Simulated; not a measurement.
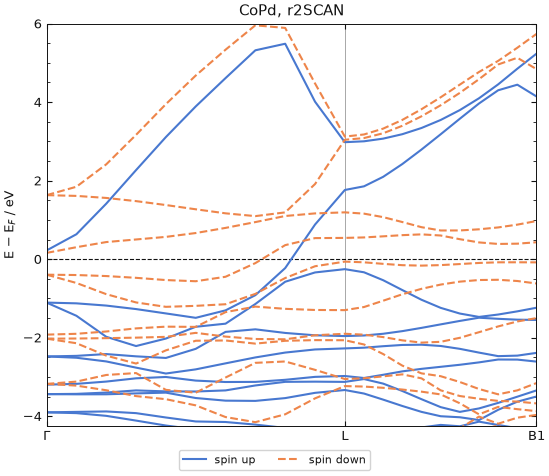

Band structure. Energies are counted from the Fermi level.

Calculation on CoPd, space group R-3m (No. 166), 2 atoms in the primitive cell; a = 2.692 Å, c = 12.882 Å (hexagonal axes).

r2SCAN, all-electron LAPW, collinear spin, ferromagnetic start, no spin-orbit coupling, 11×11×11 k mesh, Fermi-Dirac smearing of 0.05 eV.

**Metal, semiconductor or insulator?**

A metal: 1 spin-up and 1 spin-down bands cross the Fermi level along this path.

**Which levels at B1 lie nearest to the Fermi level?**

At B1 the nearest levels lie 0.08 eV below and 0.43 eV above the Fermi level.

The run ends ferromagnetic, with 2.22 μB a cell. The magnetic state is the one that this start led to; another may lie lower. The k mesh is thin for a metal, so its Fermi level is uncertain. The cell comes from a database of computed structures, and whether it is the stable form of this composition wasn't checked. Bands are joined in order of energy, so crossings between the computed points show as kinks or gaps. In reduced coordinates of the cell that was run, L is (0.5, 0, 0) and B1 is (0.5, 0.189, −0.189).

The r2SCAN band structure behind this (2 atoms in its input) took 12 min of wall time on 2 threads of Arm Neoverse V2, with a peak memory of 2.9 GiB. Launch command: `dft run input.yaml --threads 2 --pin off --max-ram 6144MiB --backend cpu --events-out ev --progress --plain --runs-dir out`. The host was shared, and the program was a development build.
